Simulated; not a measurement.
# SnSe2: what the fields show

Input

```
crystal:
  lattice:
    - [-3.9609758054, 4.595991653, 4.5959899205]
    - [3.9609758054, -4.595991653, 4.5959899205]
    - [3.9609758054, 4.595991653, -4.5959899205]
  atoms:
    - { symbol: Sn, position: [0.9999371494, 0.2499371494, 0.75] }
    - { symbol: Sn, position: [6.28506e-05, 0.7500628506, 0.25] }
    - { symbol: Sn, position: [0.5, 0.5, 0.5] }
    - { symbol: Sn, position: [0.5, 0.0, 0.0] }
    - { symbol: Se, position: [0.1934268685, 0.1934757412, 0.5000488727] }
    - { symbol: Se, position: [0.693523803, 0.7500971408, 0.9434266622] }
    - { symbol: Se, position: [0.1934268685, 0.6933779958, 0.9999511273] }
    - { symbol: Se, position: [0.3066704785, 0.7500971408, 0.5565733378] }
    - { symbol: Se, position: [0.6933295215, 0.2499028592, 0.4434266622] }
    - { symbol: Se, position: [0.306476197, 0.2499028592, 0.0565733378] }
    - { symbol: Se, position: [0.8065731315, 0.3066220042, 4.88727e-05] }
    - { symbol: Se, position: [0.8065731315, 0.8065242588, 0.4999511273] }
basis:
  ecutwfc: 500
kpoints:
  mp_grid: { grid: [6, 6, 6] }
hamiltonian:
  xc: r2scan
scf:
  occupations: { method: gaussian, width: 0.1 }
output:
  forces: true
  stress: true
  eigenvalues: true
  write_density: true
  write_potential: true
  elf: true
  volumetric_format: npy
relax:
  adjacent_minimum: "off"
  f_tol: 0.01
  max_steps: 60
  cell: { stress_tol: 0.1 }
```

Launched as:

```sh
dft run input.yaml --threads 2 --pin off --max-ram 5120MiB --backend cpu --events-out ev --progress --plain --runs-dir out
```

Below, planes, directions and counts refer to the conventional cell (a = 7.96 Å, b = 9.07 Å, c = 9.19 Å, α = 90.00°, β = 90.00°, γ = 90.00°).

The fields are those of the run's last geometry, not of the input's.

Space group Imma.

Theory: DFT r2SCAN, scalar-relativistic, plane waves, PAW.

Core electrons are frozen (PAW), and the valence fields are smoothed inside the atomic spheres.

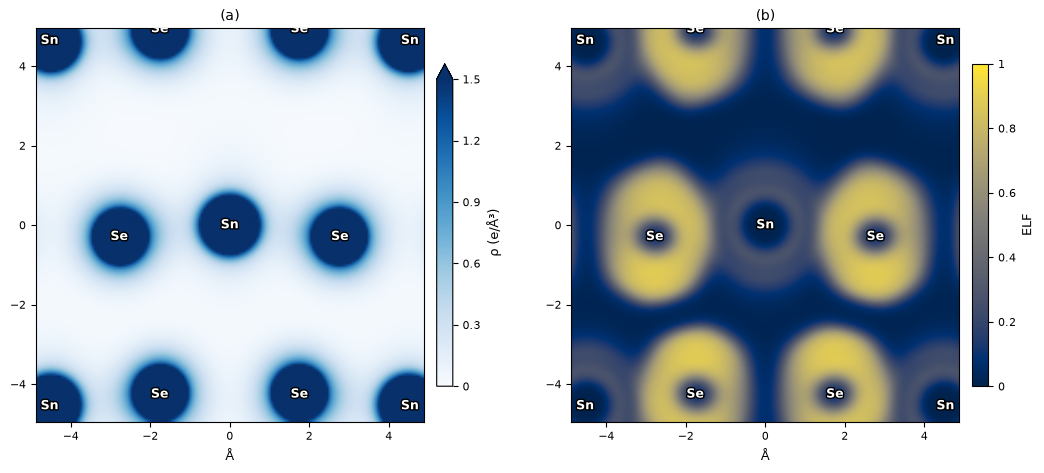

Figure 1. (a) valence electron density; (b) ELF on the (100) plane of the conventional cell.

**Describe what can be read from this map.**

Atoms in the plane: Sn and Se.
Sn–Se (2.79 Å): ρ at the midpoint is about 0.32 e/Å³; the ELF is about 0.55 at the midpoint.
Between the atoms the lowest density in this plane is 0.007 e/Å³.
The ELF also peaks beside Se, away from the bonds: lone-pair regions.

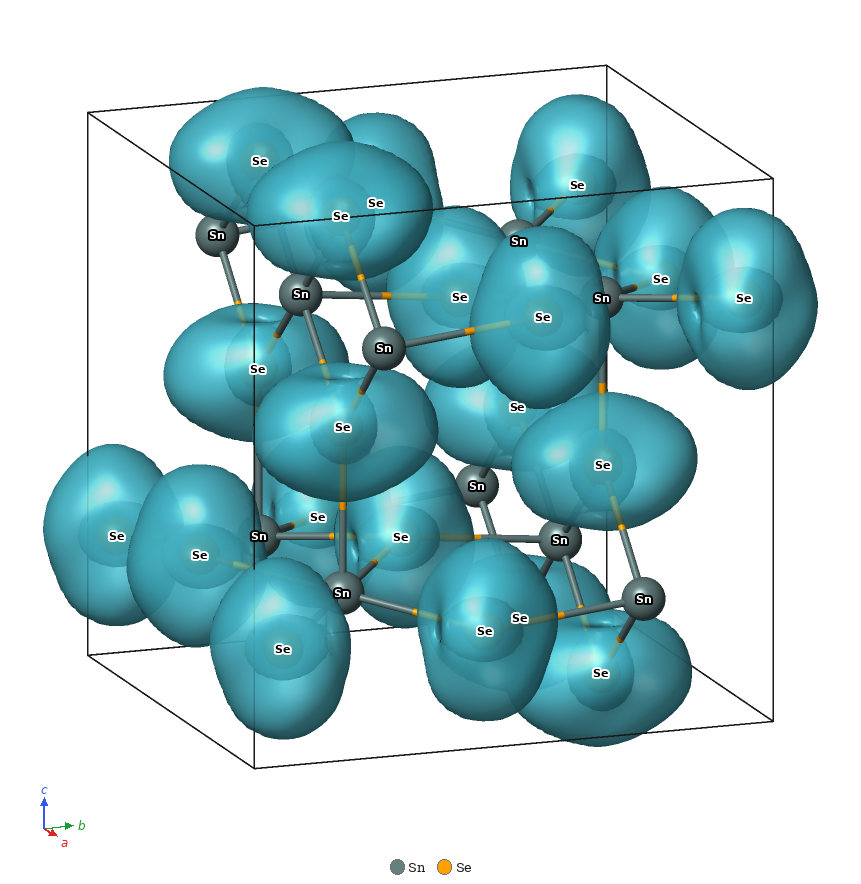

Figure 2. Isosurface of the electron localisation function at 0.7 (cyan), seen slightly off an axis. Only the valence region is drawn (cores and ρ < 0.01 e/Å³ removed). Sticks mark near contacts.

**Where are the electrons localised?**

The surface consists of 16 regions wrapped around Se (the valence shell of each), counted in one cell of 24 atoms. Regions shared between cells count once.


Sn–Se (2.64 Å): the ELF is about 0.60 at the midpoint. Sn–Se (2.69 Å): the ELF is about 0.60 at the midpoint.

Cost: the r2SCAN cell relaxation behind this (12 atoms in its input) needed 22 min on 2 threads of Intel Xeon Platinum 8375C (Ice Lake), with a peak memory of 2.8 GiB. The host was shared, and the program was a development build.
